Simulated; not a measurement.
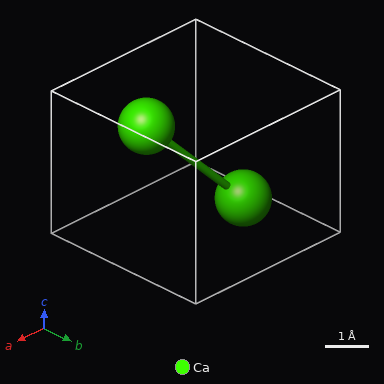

Drawn in the ball-and-stick manner and seen along [111]. The unit cell is outlined; an atom on or near a face, edge or corner is repeated at each equivalent position.

Cell constants: a = 3.943 Å, b = 3.926 Å, c = 6.509 Å, α = 90.00°, β = 90.00°, γ = 120.14°.

Q: Count the atoms in the cell.

A: 2 (calcium), counting shared atoms by their share.

Q: What extended units do the bonds make?

A: The bonds build a three-dimensional framework.

Q: If the small displacements are ignored, what structure is it?

A: Strictly the space group is Cmcm (No. 63, within 0.01 Å). It is a distorted form of a primitive hexagonal structure, space group P6_3/mmc (No. 194) within 0.25 Å: hexagonal close-packed (Mg type).

Starting structure: a structure listed in the Materials Project. Earlier steps of the study may have refined or changed the cell and positions. The program was used for an electronic-structure calculation on it.

Run time: the PBE single point behind this (2 atoms in its input) needed 3.8 s of wall time on 2 threads (processor not recorded). The program was a development build.
